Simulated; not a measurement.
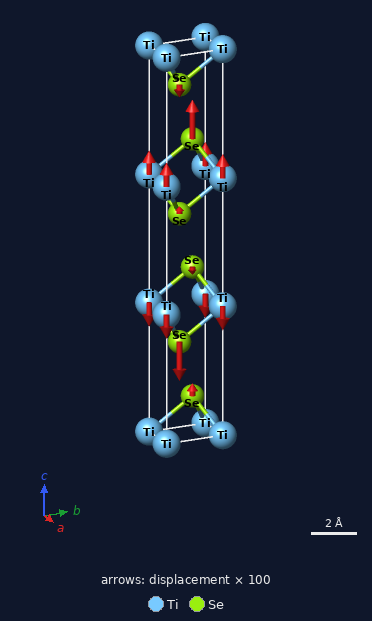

A relaxation of crystalline TiSe₂ (set up in P-3m1). The starting structure is drawn; red arrows show the displacements (the part carried along by the change of the cell is left out), magnified 100 times.

Style: ball-and-stick. Shown: the cell of the calculation, slightly off an axis.

Case: 1 of 1 Li taken out, relaxed.

Method: DFT PBE+D3(BJ), scalar-relativistic, plane waves, PAW.

Input
```yaml
crystal:
  lattice:
    - [3.4768838039, 0.0, 0.0]
    - [-1.7384419019, 3.0110697002, 0.0]
    - [0.0, 0.0, 17.6788324244]
  atoms:
    - { symbol: Ti, position: [0.0, 0.0, 0.0] }
    - { symbol: Ti, position: [0.0, 0.0, 0.3340330233] }
    - { symbol: Ti, position: [0.0, 0.0, 0.6659669767] }
    - { symbol: Se, position: [0.3333333333, 0.6666666667, 0.4219573986] }
    - { symbol: Se, position: [0.6666666667, 0.3333333333, 0.5780426014] }
    - { symbol: Se, position: [0.3333333333, 0.6666666667, 0.7539280197] }
    - { symbol: Se, position: [0.6666666667, 0.3333333333, 0.2460719803] }
    - { symbol: Se, position: [0.3333333333, 0.6666666667, 0.0880320278] }
    - { symbol: Se, position: [0.6666666667, 0.3333333333, 0.9119679722] }
basis:
  ecutwfc: 420
kpoints:
  mp_grid: { grid: [12, 12, 2] }
hamiltonian:
  xc: pbe
  dispersion: d3bj
scf:
  occupations: { method: gaussian, width: 0.1 }
output:
  forces: true
  stress: true
  eigenvalues: true
relax:
  adjacent_minimum: "off"
  f_tol: 0.025
  max_steps: 70
  cell: { stress_tol: 0.12 }
```

Run as
```bash
dft run input.yaml --threads 2 --pin off --max-ram 5120MiB --backend cpu --events-out ev --progress --plain --runs-dir out
```

Q: Which element moves most?

A: Selenium: up to 0.018 Å, against 0.011 Å for titanium.

Q: What did the optimiser do to the structure, and how much energy did it gain?

A: Over 2 accepted moves (4 points after the start) the energy falls by 0.2 meV per atom. The largest force component goes from 0.028 to 0.0043 eV/Å. The pressure goes from 0.07 to 0.02 GPa. The line search rejected the trial step at point 1 of the run. At 1 point the geometry stayed and the basis and grid were re-selected for the new cell (energy shift of less than 0.05 meV per atom at most each time). The largest moves relative to the cell, 0.018 Å, are those of Se6 and Se7. Se7 goes along −c. By element the largest moves are Se 0.018 Å, Ti 0.011 Å. The volume changes by −0.3 %, with a = b 3.477 → 3.481 Å (+0.1 %), c 17.679 → 17.579 Å (−0.6 %). The space group stays P-3m1 (No. 164).

Run time: the PBE+D3(BJ) cell relaxation behind this (9 atoms in its input) took 62 s on 2 threads of Arm Neoverse V2, with a peak memory of 0.76 GiB. The host was shared, so the time is rough. The program was a development build.
